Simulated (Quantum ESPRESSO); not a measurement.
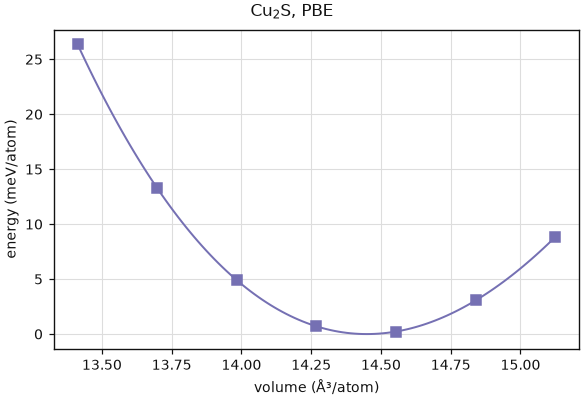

The plot gives the computed energy against volume for Cu₂S, space group Fm-3m (No. 225).

The given structure:
```
CELL_PARAMETERS angstrom
0.00000 2.77648 2.77648
2.77648 0.00000 2.77648
2.77648 2.77648 0.00000
ATOMIC_POSITIONS crystal
Cu 0.25000 0.25000 0.25000
Cu 0.75000 0.75000 0.75000
S 0.00000 0.00000 0.00000
```

Computed with Quantum ESPRESSO 7.5: plane-wave DFT, no spin polarisation; energies at scaled volumes of the given cell, shape and fractions fixed, counted from the fit's minimum, third-order Birch-Murnaghan fit. Level: PBE.

```tsv
setting	value
k mesh	8×8×8
occupations	Fermi–Dirac
smearing width	0.05 eV
potentials	SSSP 1.3 efficiency PBE
wave cutoff	748.3 eV
density cutoff	5987 eV
```

From this curve and the settings, what does the calculation give for the pressure at the same points?

The pressure falls from 8.48 GPa at volume 13.41 Å³/atom to −4.28 GPa at 15.13 Å³/atom, and changes sign near 14.41 Å³/atom.

| volume (Å³/atom) | pressure (GPa) |
| --- | --- |
| 13.41 | 8.48 |
| 13.70 | 5.67 |
| 13.98 | 3.20 |
| 14.27 | 0.99 |
| 14.55 | −0.96 |
| 14.84 | −2.70 |
| 15.13 | −4.28 |

Cost: the PBE equation of state behind this (3 atoms in its input) took 4.4 min of wall time on one thread of Arm Neoverse V1. Launch command: `OMP_NUM_THREADS=1 pw.x -in pw.in > pw.out`. The host was shared, so the time is rough.
